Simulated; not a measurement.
**Run report: TaN, geometry relaxation (part 2 of 2)**

The same run, continued: TaN (Fm-3m, 2 atoms in the cell); DFT PBE, scalar-relativistic, plane waves, PAW, no spin polarisation; cutoff 420 eV, 16×16×16 k-mesh, Fermi–Dirac smearing of 0.15 eV. The structure derives from an entry of the Crystallography Open Database. It belongs to a series of runs on one base structure; here: cell and atoms relaxed tightly for response.

Geometry of the input (Å; fractional positions):
```
0.0000  2.2086  2.2086
2.2086  0.0000  2.2086
2.2086  2.2086  0.0000
Ta 0.5000  0.5000  0.5000
N  0.0000  0.0000  0.0000
```

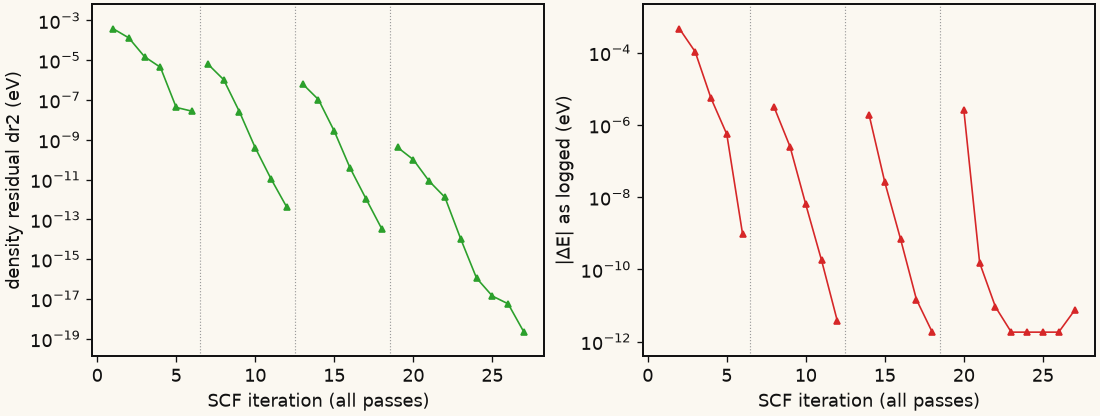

Fig. 1: Convergence of the self-consistent field: density residual dr2 and size of the energy change against the SCF iteration. The dotted lines part the SCF passes of the relaxation: geometry steps, rejected trials and re-solves on a re-selected basis. The passes take 6, 6, 6 and 9 iterations.

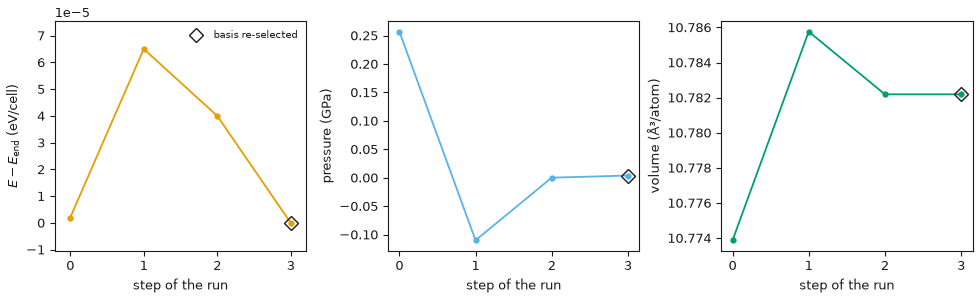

Fig. 2: Progress of the relaxation, step by step (the first geometry is step 0 here and step 1 in the log). The energy rises by next to nothing (0.0 meV per cell of the calculation) in 2 geometry steps. All forces vanish by symmetry, so only the cell relaxes. Pressure: 0.26 GPa at the start and 0.00 GPa at the end. The atoms keep their places relative to the cell (all moves are under 0.005 Å). The volume changes by +0.1 %, with a = b = c 4.417 → 4.418 Å (0.0 %). The space group stays Fm-3m (No. 225). A last SCF at the same geometry on a re-selected plane-wave basis shifts the energy by next to nothing (0.0 meV per cell of the calculation).

```
basis re-selected at this cell: Δ(F+E_penalty+E_count) = -4.056e-5 eV, ΔP = +0.004 GPa vs the last step (what re-selecting the basis moved, of the pressure what is left beyond the Pulay correction that the steps carried, after the strain that the cell walked since its last selection, with what the two solves' SCF thresholds leave and, on support functions, any second-order correction that the steps lacked; it is no measure of the basis error at this ecutwfc). This SCF's stress stands 3.84e-3 GPa from its target on what of the cell is left free (relax.cell.stress_tol is 1.00e-2 GPa) and its largest allowed force component is 1.03e-29 eV/Å (relax.f_tol is 1.00e-3 eV/Å): within both
SCF converged after 9 iterations
Free energy (F): -10317.948295 eV
Harris-Foulkes:  -10317.948295 eV  (|F-HF|=7.28e-12)
Internal energy: -10317.885325 eV  (E = F + TS)
E sigma→0 (E₀):  -10317.916810 eV
Entropy (-TS):   -0.062970 eV (-31.485 meV/atom)
Fermi energy:    21.376053 eV
--- Per-component energies (eV) ---
  E_band       = -49.405360
  E_kinetic    = 500.407007
  E_local      = -592.785402  (includes V_loc(G=0)·N_el)
  E_nonlocal   = 59.817795
  E_hartree    = 199.069889
  E_xc         = -279.942994
  E_vxc        = -282.403805  (∫ρ·V_xc dr)
  E_paw        = -8524.221162  (= ΣΔE_a)
  E_vpaw       = -132.580889  (= ΣTr[D̂ρ^β])
  E_aug_tail   = 0.000156  (compensation charges beyond the density's cutoff)
  E_ewald      = -1680.230615
  E_smearing   = -0.062970  (= −TS)
  E_closure    = 0.000000  (closes the sum)
  Σ components = -10317.948295   (vs F -10317.948295, Δ=0.00e0)
--- Forces (eV/Å), atoms counted from 1 ---
  atom   1  Ta     0.00000000     0.00000000    -0.00000000
  atom   2  N     -0.00000000     0.00000000    -0.00000000
  max |Σ_I F_I| component: 1.74e-29 eV/Å
--- Stress (GPa, compression-positive) ---
        0.003842       0.000000      -0.000000
        0.000000       0.003842       0.000000
       -0.000000       0.000000       0.003842
  P = ⅓ Tr σ = 0.0038 GPa (0.038 kbar)
--- Band table (eV; the first three rows and the last of 145) ---
  k-point 0: bands = ["-48.1018", "-14.3557", "-14.3557", "-14.3557", "2.6480", "17.5912", "17.5912", "17.5912", "19.3236", "19.3236", "19.3236", "21.4613", "21.4613", "22.7625", "30.5521", "45.1775", "45.1775"]
  k-point 1: bands = ["-48.0998", "-14.3890", "-14.3588", "-14.3588", "2.7394", "17.0872", "17.2605", "17.2605", "19.4776", "19.4776", "19.5408", "21.8421", "21.8421", "23.0565", "30.8384", "43.6698", "44.4458"]
  k-point 2: bands = ["-48.0941", "-14.4825", "-14.3674", "-14.3674", "3.0038", "16.0621", "16.5707", "16.5707", "19.8389", "19.8389", "19.8640", "22.7716", "22.7716", "23.8032", "31.6316", "41.4582", "42.8298"]
  k-point 144: bands = ["-48.0317", "-14.8396", "-14.8396", "-14.6500", "4.5153", "14.0123", "14.6446", "14.6446", "21.1980", "21.1980", "24.8790", "25.3367", "25.8315", "31.1191", "33.1140", "33.1140", "36.3153"]
--- Relaxed structure (3 steps of the walk, 3 accepted, 1 SCFs on fresh bases) ---
  F+E_penalty+E_count = -10317.94829549 eV   max|allowed force component| = 1.026e-29 eV/Å   (the final SCF, on the basis selected at the relaxed cell)
  cell:  # Å, volume = 21.5644 Å³
    - [2.2547021245562987e-33, 2.2092034513885452, 2.2092034513885452]
    - [2.2092034513885452, 1.8088570716779344e-33, 2.2092034513885452]
    - [2.2092034513885452, 2.2092034513885452, 0.0]
  atoms:
    - { symbol: Ta, position: [0.5, 0.5, 0.5] }
    - { symbol: N, position: [1.8450524861303445e-37, -2.1289067147850847e-37, -1.8450524861509975e-37] }
```

Trajectory as extended XYZ (Å, eV, eV/Å), 4 frames, from step=1 to step=4:
```
2
Lattice="0.0000 2.2086 2.2086 2.2086 0.0000 2.2086 2.2086 2.2086 0.0000" Properties=species:S:1:pos:R:3:forces:R:3 step=1 energy=-10317.94829 pressure_GPa=0.26
Ta    2.2086    2.2086    2.2086    0.0000   0.0000   0.0000
N     0.0000    0.0000    0.0000    0.0000   0.0000   0.0000
2
Lattice="0.0000 2.2094 2.2094 2.2094 0.0000 2.2094 2.2094 2.2094 0.0000" Properties=species:S:1:pos:R:3:forces:R:3 step=2 energy=-10317.94823 pressure_GPa=-0.11
Ta    2.2094    2.2094    2.2094    0.0000   0.0000   0.0000
N     0.0000    0.0000    0.0000    0.0000   0.0000   0.0000
2
Lattice="0.0000 2.2092 2.2092 2.2092 0.0000 2.2092 2.2092 2.2092 0.0000" Properties=species:S:1:pos:R:3:forces:R:3 step=3 energy=-10317.94825 pressure_GPa=0.00
Ta    2.2092    2.2092    2.2092    0.0000   0.0000   0.0000
N     0.0000    0.0000    0.0000    0.0000   0.0000   0.0000
2
Lattice="0.0000 2.2092 2.2092 2.2092 0.0000 2.2092 2.2092 2.2092 0.0000" Properties=species:S:1:pos:R:3:forces:R:3 step=4 energy=-10317.94830 pressure_GPa=0.00
Ta    2.2092    2.2092    2.2092    0.0000   0.0000   0.0000
N     0.0000    0.0000    0.0000    0.0000   0.0000   0.0000
```

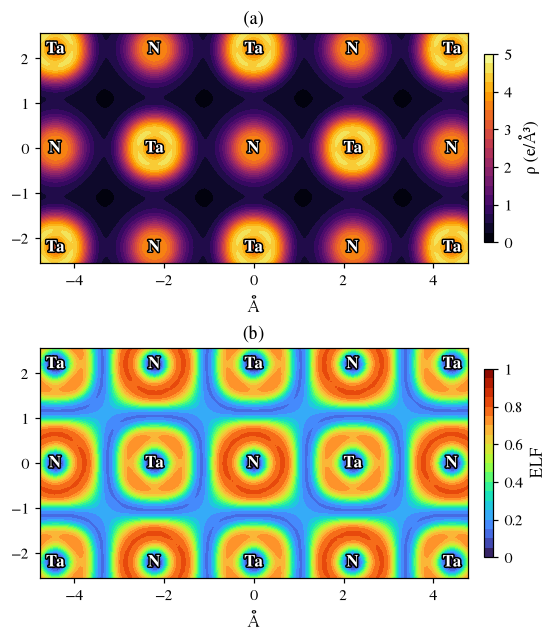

Fig. 3: (a) valence pseudo-density; (b) electron localisation function on the (001) plane of the conventional cell. Ta–N (2.21 Å): ρ is about 0.53 e/Å³ halfway; the ELF is about 0.15 at the midpoint (no shared pair; the contact is polar). Ta–Ta (3.12 Å): ρ at the midpoint is about 0.23 e/Å³; the ELF is about 0.20 at the midpoint (no localised pair between them). Away from the nuclei the density in this plane falls to 0.23 e/Å³ at its lowest. The strong features right at Ta lie inside the PAW spheres (semicore, d or f shells) and say nothing about bonding. The plotted fields are those of the smooth pseudo-waves, so they aren't physical inside the PAW spheres.

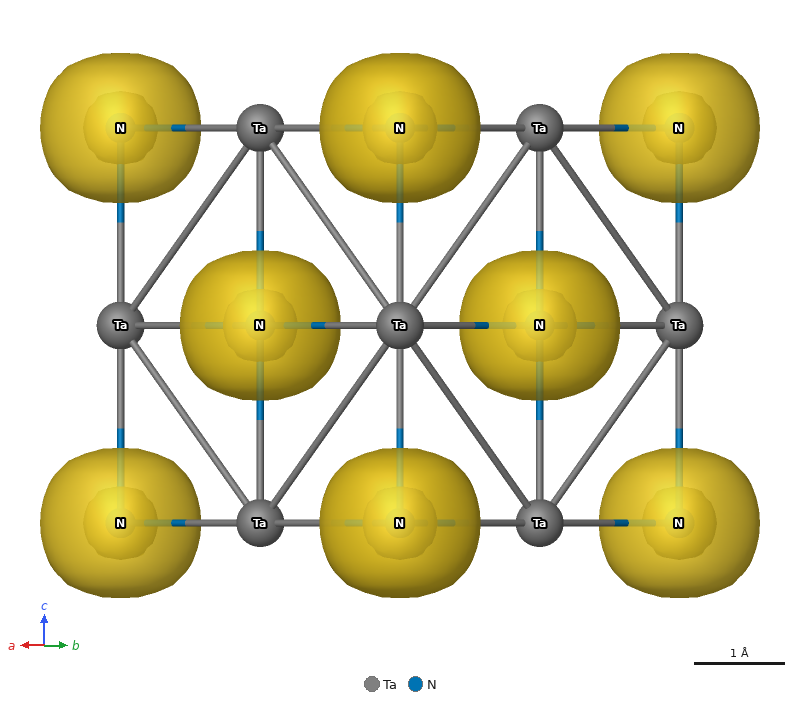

Fig. 4: Isosurface of the electron localisation function at 0.65 (yellow), seen along [110]. Core shells and regions of very low density are left out. Sticks mark near contacts. The outline is the cell set on symmetry axes. Along the contacts the grid gives the following. Ta–N (2.21 Å): the ELF is about 0.15 at the midpoint (no shared pair; the contact is polar). Ta–Ta (3.12 Å): the ELF is about 0.20 at the midpoint (no localised pair between them).

A run of the PBE cell relaxation behind this (2 atoms in its input) took 41 s on one thread of Intel Xeon at 2.5 GHz (Skylake/Cascade Lake), with a peak memory of 0.38 GiB. Launch command: `dft run input.yaml --threads 1 --pin off --max-ram 3072MiB --backend cpu --events-out ev --progress --plain --runs-dir out`. The host was shared with other jobs. The program was a development build.
